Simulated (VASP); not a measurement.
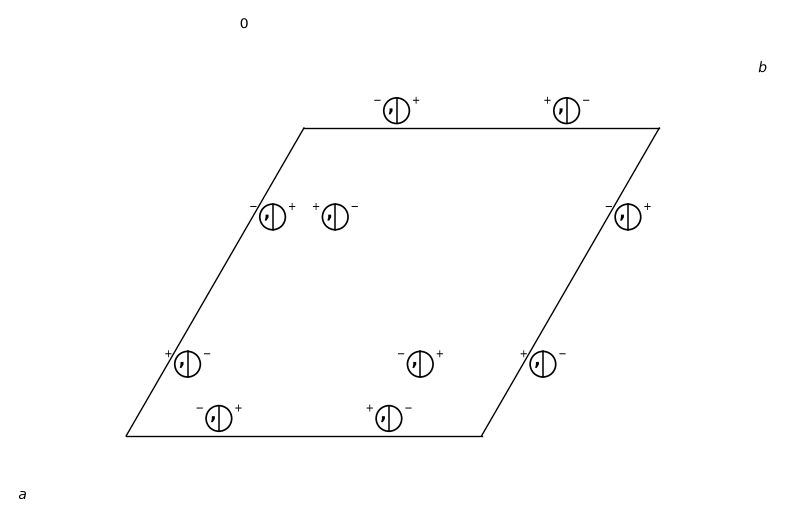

General positions of a space group, projected down c, computed from the operations of a computed or model structure of composition MoS2.

A circle is a general position, a comma marks the mirror image, + and − with a fraction give the height (along the projection axis: ½+ is ½ plus the coordinate, − is its negative), and a split circle stands for two positions above each other.

### Give the Hermann–Mauguin symbol and number.

P-6m2 (No. 187); primitive hexagonal, point group -6m2, 12 general positions a cell.

### Write the general positions (in any order).

x, y, z
−x+y, −x, −z
−y, x−y, z
x, y, −z
−x+y, −x, z
−y, x−y, −z
−y, −x, −z
x, x−y, z
−x+y, y, −z
−y, −x, z
x, x−y, −z
−x+y, y, z

Timing: the PBE single point behind this (9 atoms in its input) needed 2.5 min of wall time on one MPI rank of Intel Xeon 6975P-C (Granite Rapids). The command was `mpirun -np 1 vasp_std > vasp.out`. The host was shared, so the time is rough.
